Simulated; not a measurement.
# Cu: a changed input and its effect

System: Cu (Pmmn, 8 atoms in the cell).
Method of run A: DFT, PBEsol, plane waves, PAW, Ueff = 6 eV on Cu d, no spin polarisation.

The structure derives from an entry of the Crystallography Open Database. Text and figures count atoms from 1; the logs count them from 0 in places.

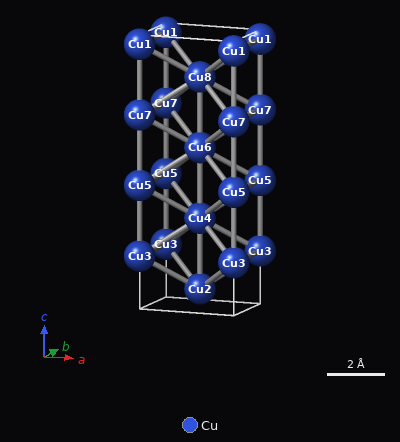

Figure 1. The structure as given in the input (ball-and-stick view of the cell of the calculation, seen slightly off an axis; atoms are numbered from 1 in the order of the input). An atom can appear more than once, as a periodic image. Near neighbours in the periodic cell (some may lie outside the picture): Cu has 12 Cu at 2.26 to 2.56 Å.

The input, run A:
```yaml
crystal:
  lattice:
    - [3.615, 0.0, 0.0]
    - [0.0, 1.8075, -1.8075]
    - [0.0, 7.0178679656, 7.0178679656]
  atoms:
    - { symbol: Cu, position: [0.0, 0.0, 0.9658382052] }
    - { symbol: Cu, position: [0.5, 0.5, 0.0643892137] }
    - { symbol: Cu, position: [0.0, 0.0, 0.193167641] }
    - { symbol: Cu, position: [0.5, 0.5, 0.3219460684] }
    - { symbol: Cu, position: [0.0, 0.0, 0.4507244957] }
    - { symbol: Cu, position: [0.5, 0.5, 0.5795029231] }
    - { symbol: Cu, position: [0.0, 0.0, 0.7082813505] }
    - { symbol: Cu, position: [0.5, 0.5, 0.8370597778] }
basis:
  ecutwfc: 420
  precision: f64
kpoints:
  mp_grid: { grid: [13, 18, 5] }
hamiltonian:
  xc: pbesol
  hubbard: { sites: [{ species: Cu, l: d, u_eff: 6.0 }], double_counting: fll }
scf:
  occupations: { method: gaussian, width: 0.15 }
  eigensolver: { kind: davidson }
output:
  forces: true
  eigenvalues: true
  stress: true
```

Command:
```bash
dft run input.yaml --threads 2 --pin off --max-ram 5120MiB --backend cpu --events-out ev --progress --plain --runs-dir out
```

Hardware: 2 threads of Intel Xeon (Granite Rapids), 32 GiB of memory available, shared host.

Output, shortened to warnings, some set-up lines, iterations and results (run A):
```
Basis set: ecut = 420 eV, 1801 PW (Γ), exchange–correlation on 50×36×144 points (8 copies of the dense FFT grid, shifted against one another)
Symmetry: 8 space group operations
k-points: 210 of 1170
Initial density: superposition of atomic densities (chi_scale 0.1, normalization cell)
[...]
SCF iter   1: F=—  HF=-52710.338746 eV  |F-HF|=—  |Δ(HF+E_count)|=         —  Δρ=1.86e-1  dr2=1.95e1  ethr=1.32e-2  ⟨swp⟩=2.2  Hψ=91412  notcnv=0
SCF iter   2: F=—  HF=-52707.566249 eV  |F-HF|=—  |Δ(HF+E_count)|=    2.77e0  Δρ=4.13e-2  dr2=4.37e-1  ethr=2.93e-4  ⟨swp⟩=3.1  Hψ=83844  notcnv=0  defer=85
SCF iter   3: F=—  HF=-52706.407012 eV  |F-HF|=—  |Δ(HF+E_count)|=    1.16e0  Δρ=4.28e-2  dr2=1.36e0  ethr=2.87e-4  ⟨swp⟩=4.1  Hψ=65341  notcnv=0  defer=6
SCF iter   4: F=—  HF=-52706.066918 eV  |F-HF|=—  |Δ(HF+E_count)|=   3.40e-1  Δρ=1.49e-2  dr2=1.84e-1  ethr=2.87e-4  ⟨swp⟩=3.0  Hψ=44122  notcnv=0  defer=3
SCF iter   5: F=—  HF=-52706.069843 eV  |F-HF|=—  |Δ(HF+E_count)|=   2.93e-3  Δρ=1.17e-2  dr2=1.01e-1  ethr=1.21e-4  ⟨swp⟩=3.0  Hψ=47518  notcnv=0  defer=3
[... 5 lines ...]
SCF iter  11: F=—  HF=-52706.046684 eV  |F-HF|=—  |Δ(HF+E_count)|=   7.30e-7  Δρ=6.88e-5  dr2=3.72e-6  ethr=7.34e-9  ⟨swp⟩=3.0  Hψ=39048  notcnv=0
SCF iter  12: F=—  HF=-52706.046684 eV  |F-HF|=—  |Δ(HF+E_count)|=   5.01e-7  Δρ=6.13e-5  dr2=4.64e-6  ethr=2.45e-9  ⟨swp⟩=3.0  Hψ=44110  notcnv=0
SCF iter  13: F=—  HF=-52706.046683 eV  |F-HF|=—  |Δ(HF+E_count)|=   7.12e-7  Δρ=2.20e-5  dr2=5.20e-7  ethr=2.45e-9  ⟨swp⟩=3.0  Hψ=40749  notcnv=0
SCF iter  14: F=-52706.046683 eV  HF=-52706.046683 eV  |F-HF|=6.35e-8  |Δ(HF+E_count)|=   4.54e-8  Δρ=1.25e-5  dr2=8.12e-8  ethr=3.42e-10  ⟨swp⟩=3.0  Hψ=37117  notcnv=0
SCF 1 converged in 14 iterations: F = -52706.046683 eV  dr2 = 8.12e-8
  Residual-converged pass: ⟨swp⟩=3.0  Hψ=48036  notcnv=0  max |occ|·‖R‖ = 6.6e-6 eV (tolerance 6.7e-6 eV)  dr2=8.95e-8  dr2_onsite=5.47e-8  max |Δocc| = 1.1e-9
SCF converged after 14 iterations
Free energy (F): -52706.046683 eV
Harris-Foulkes:  -52706.046683 eV  (|F-HF|=6.35e-8)
Internal energy: -52706.024575 eV  (E = F + TS)
E sigma→0 (E₀):  -52706.035629 eV
Entropy (-TS):   -0.022108 eV (-2.764 meV/atom)
Fermi energy:    16.763750 eV
--- Per-component energies (eV) ---
  E_band       = -2956.671729
  E_kinetic    = 2416.482925
  E_local      = -32367.501742  (includes V_loc(G=0)·N_el)
  E_nonlocal   = 3188.628663
  E_hartree    = 14320.298820
  E_xc         = -710.721135
  E_vxc        = -921.198581  (∫ρ·V_xc dr)
  E_hubbard    = 2.947333  (on-site DFT+U / exact-exchange correction)
  E_vhub       = -231.118222  (the Hubbard potential's part of the band-sum identity)
  E_paw        = -13058.073907  (= ΣΔE_a)
  E_vpaw       = -3682.544416  (= ΣTr[D̂ρ^β])
  E_aug_tail   = 0.002010  (compensation charges beyond the density's cutoff)
  E_ewald      = -26499.737160
  E_core_change = 1.649618  (= ΣΔE_core)
  E_smearing   = -0.022108  (= −TS)
  E_closure    = 0.000000  (closes the sum)
  Σ components = -52706.046683   (vs F -52706.046683, Δ=0.00e0)
--- Forces (eV/Å), atoms counted from 1 ---
  atom   1  Cu     0.00000000    -1.17079053    -1.17079053
  atom   2  Cu     0.00000000     1.17079053     1.17079053
  atom   3  Cu     0.00000000     0.85082153     0.85082153
  atom   4  Cu     0.00000000     0.04579346     0.04579346
  atom   5  Cu     0.00000000    -0.00322585    -0.00322585
  atom   6  Cu     0.00000000     0.00322585     0.00322585
  atom   7  Cu     0.00000000    -0.04579346    -0.04579346
  atom   8  Cu     0.00000000    -0.85082153    -0.85082153
  max |Σ_I F_I| component: 1.11e-16 eV/Å
--- Stress (GPa, compression-positive) ---
        0.830543      -0.000000       0.000000
       -0.000000       3.446055       4.489626
        0.000000       4.489626       3.446055
  P = ⅓ Tr σ = 2.5742 GPa (25.742 kbar)
Occupation matrices written to [file]
```

The input of run B differs as follows (lines with − go, lines with + come):
```diff
-  precision: f64
-  hubbard: { sites: [{ species: Cu, l: d, u_eff: 6.0 }], double_counting: fll }
-  eigensolver: { kind: davidson }
```

Predict how the results change.

The total energies belong to different models, so their difference says nothing on which is more stable or more accurate. The pressure goes from 2.57 to −0.20 GPa. The largest force goes from 1.656 to 1.720 eV/Å. The SCF takes 8 iterations against 14. On the same kind of shared host run B took about 0.27 times as long. The two runs start from different initial densities, which also moves the count.

Output, shortened to warnings, some set-up lines, iterations and results (run B):
```
Basis set: ecut = 420 eV, 1801 PW (Γ), exchange–correlation on 50×36×144 points (8 copies of the dense FFT grid, shifted against one another)
Symmetry: 8 space group operations
k-points: 210 of 1170
Initial density: superposition of atomic densities (neutral atoms: chi_scale 0, normalization atom), corrected by the library's trained network
[...]
SCF iter   1: F=—  HF=-52709.901773 eV  |F-HF|=—  |Δ(HF+E_count)|=         —  Δρ=2.07e-2  dr2=2.29e-1  ethr=1.77e-3  ⟨swp⟩=4.9  Hψ=61139  notcnv=0  defer=656
SCF iter   2: F=—  HF=-52709.856665 eV  |F-HF|=—  |Δ(HF+E_count)|=   4.51e-2  Δρ=2.40e-3  dr2=1.38e-2  ethr=1.50e-4  ⟨swp⟩=2.0  Hψ=31487  notcnv=0  defer=1821
SCF iter   3: F=—  HF=-52709.854499 eV  |F-HF|=—  |Δ(HF+E_count)|=   2.17e-3  Δρ=2.38e-3  dr2=1.04e-2  ethr=9.06e-6  ⟨swp⟩=1.0  Hψ=17436  notcnv=0  defer=1821
SCF iter   4: F=—  HF=-52709.852914 eV  |F-HF|=—  |Δ(HF+E_count)|=   1.59e-3  Δρ=3.71e-4  dr2=1.44e-3  ethr=6.82e-6  ⟨swp⟩=1.1  Hψ=17423  notcnv=0  defer=1821
SCF iter   5: F=—  HF=-52709.852903 eV  |F-HF|=—  |Δ(HF+E_count)|=   1.13e-5  Δρ=2.51e-4  dr2=2.30e-4  ethr=9.46e-7  ⟨swp⟩=1.6  Hψ=19101  notcnv=0  defer=1821
SCF iter   6: F=—  HF=-52709.852929 eV  |F-HF|=—  |Δ(HF+E_count)|=   2.62e-5  Δρ=2.66e-4  dr2=3.85e-5  ethr=1.52e-7  ⟨swp⟩=2.0  Hψ=24672  notcnv=0  defer=1821
SCF iter   7: F=—  HF=-52709.852921 eV  |F-HF|=—  |Δ(HF+E_count)|=   8.21e-6  Δρ=3.17e-5  dr2=1.00e-6  ethr=2.53e-8  ⟨swp⟩=2.0  Hψ=31910  notcnv=0  defer=1821
SCF iter   8: F=-52709.852921 eV  HF=-52709.852921 eV  |F-HF|=9.83e-9  |Δ(HF+E_count)|=   5.94e-8  Δρ=8.86e-6  dr2=5.44e-8  ethr=6.58e-11  ⟨swp⟩=7.7  Hψ=99756  notcnv=0
SCF 1 converged in 8 iterations: F = -52709.852921 eV  dr2 = 5.44e-8
SCF converged after 8 iterations
Free energy (F): -52709.852921 eV
Harris-Foulkes:  -52709.852921 eV  (|F-HF|=9.83e-9)
Internal energy: -52709.823144 eV  (E = F + TS)
E sigma→0 (E₀):  -52709.838033 eV
Entropy (-TS):   -0.029777 eV (-3.722 meV/atom)
Fermi energy:    17.251442 eV
--- Per-component energies (eV) ---
  E_band       = -2805.172808
  E_kinetic    = 2404.608641
  E_local      = -32225.018155  (includes V_loc(G=0)·N_el)
  E_nonlocal   = 3130.573118
  E_hartree    = 14200.744633
  E_xc         = -714.487312
  E_vxc        = -926.150789  (∫ρ·V_xc dr)
  E_paw        = -13008.158528  (= ΣΔE_a)
  E_vpaw       = -3590.662618  (= ΣTr[D̂ρ^β])
  E_aug_tail   = 0.002001  (compensation charges beyond the density's cutoff)
  E_ewald      = -26499.737160
  E_core_change = 1.649618  (= ΣΔE_core)
  E_smearing   = -0.029777  (= −TS)
  E_closure    = 0.000000  (closes the sum)
  Σ components = -52709.852921   (vs F -52709.852921, Δ=0.00e0)
--- Forces (eV/Å), atoms counted from 1 ---
  atom   1  Cu     0.00000000    -1.21650119    -1.21650119
  atom   2  Cu     0.00000000     1.21650119     1.21650119
  atom   3  Cu     0.00000000     0.88041844     0.88041844
  atom   4  Cu     0.00000000     0.04185775     0.04185775
  atom   5  Cu     0.00000000     0.00079989     0.00079989
  atom   6  Cu     0.00000000    -0.00079989    -0.00079989
  atom   7  Cu     0.00000000    -0.04185775    -0.04185775
  atom   8  Cu     0.00000000    -0.88041844    -0.88041844
  max |Σ_I F_I| component: 1.11e-16 eV/Å
--- Stress (GPa, compression-positive) ---
       -1.918581      -0.000000       0.000000
       -0.000000       0.660462       4.510857
        0.000000       4.510857       0.660462
  P = ⅓ Tr σ = -0.1992 GPa (-1.992 kbar)
```

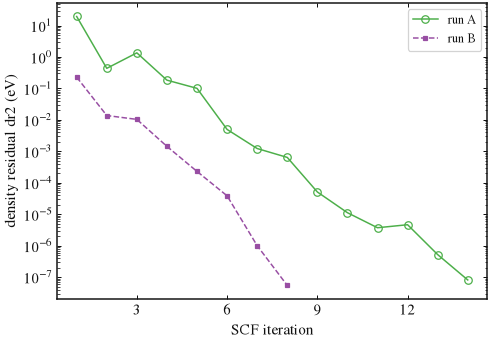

Figure 2. Convergence of the two runs: density residual dr2 against the SCF iteration. Run A takes 14 iterations in all, and run B takes 8.

The two runs side by side:

| quantity | run A | run B |
| --- | --- | --- |
| outcome | converged | converged |
| free energy per atom (eV) | −6588.2558 | −6588.7316 |
| energy per atom, smearing taken to zero (eV) | −6588.2545 | −6588.7298 |
| gap on the mesh (eV) | 0.00 | 0.00 |
| pressure (GPa) | 2.57 | −0.20 |
| largest force (eV/Å) | 1.656 | 1.720 |
| SCF iterations | 14 | 8 |
| irreducible k-points | 210 | 210 |
| plane waves at Γ | 1801 | 1801 |
| wall time (shared host) | 83 s | 23 s |
